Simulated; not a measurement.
```cif
data_structure
_symmetry_space_group_name_H-M 'P 1'
_symmetry_Int_Tables_number 1
_cell_length_a 3.7582
_cell_length_b 5.7571
_cell_length_c 11.3168
_cell_angle_alpha 90.000
_cell_angle_beta 90.000
_cell_angle_gamma 90.000
_cell_volume 244.86
loop_
_atom_site_label
_atom_site_type_symbol
_atom_site_fract_x
_atom_site_fract_y
_atom_site_fract_z
_atom_site_occupancy
Ba1 Ba 0.00000 0.00000 0.00000 1
Ba2 Ba 0.50000 0.50000 0.50000 1
Gd1 Gd 0.00000 0.50000 0.20204 1
Gd2 Gd 0.50000 0.00000 0.70204 1
Gd3 Gd 0.50000 0.00000 0.29796 1
Gd4 Gd 0.00000 0.50000 0.79796 1
Ni1 Ni 0.00000 0.00000 0.50000 1
Ni2 Ni 0.50000 0.50000 0.00000 1
O1 O 0.00000 0.75952 0.35411 1
O2 O 0.50000 0.25952 0.85411 1
O3 O 0.00000 0.24048 0.35411 1
O4 O 0.50000 0.74048 0.85411 1
O5 O 0.00000 0.24048 0.64589 1
O6 O 0.50000 0.74048 0.14589 1
O7 O 0.50000 0.25952 0.14589 1
O8 O 0.00000 0.75952 0.64589 1
O9 O 0.00000 0.50000 0.00000 1
O10 O 0.50000 0.00000 0.50000 1
```

Space group Immm; the SCF solution may not be the lowest one; spin-polarised.

Level of theory: DFT PBEsol, scalar-relativistic, plane waves, PAW.

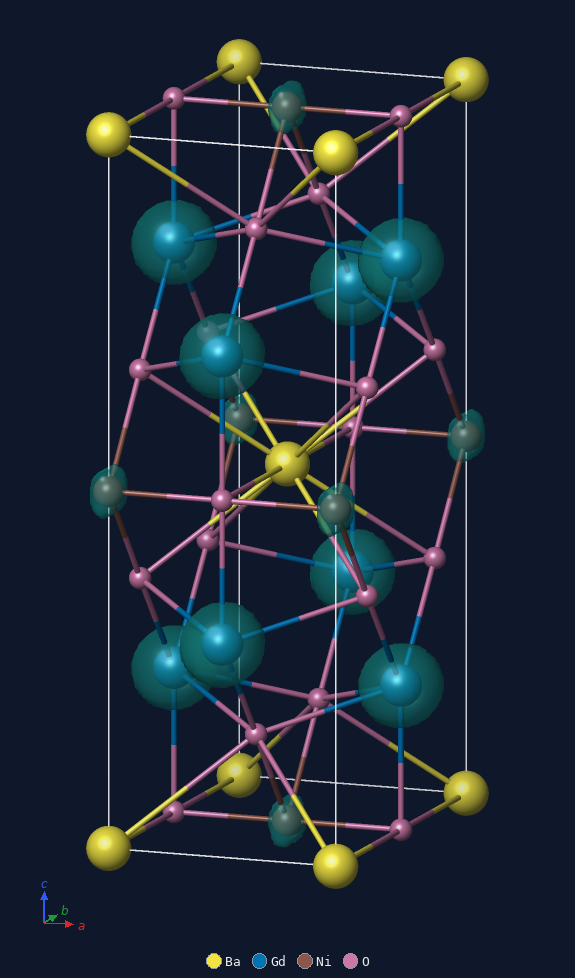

BaGd$_{2}$NiO$_{5}$. Isosurface of the spin density at +1.5 e/Å³ (teal), seen slightly off an axis. Sticks mark near contacts.

### Describe the spin distribution.

The spin density sits on Gd: +6.8 μB (×4) in one cell of 18 atoms, with smaller moments on other sites: Ni (up to +1.06 μB) and O (up to +0.07 μB): parallel moments (a ferromagnetic arrangement) in this solution. The cell of the calculation (9 atoms) carries 15.4 μB of net spin moment.

Timing: the PBEsol cell relaxation behind this (9 atoms in its input) took 16 min (wall time) on 8 threads of Arm Neoverse V1, with a peak memory of 7 GiB. Command: `dft run input.yaml --threads 8 --pin off --max-ram 14336MiB --backend cpu --events-out ev --progress --plain --runs-dir out`. The host was shared, and the program was a development build.
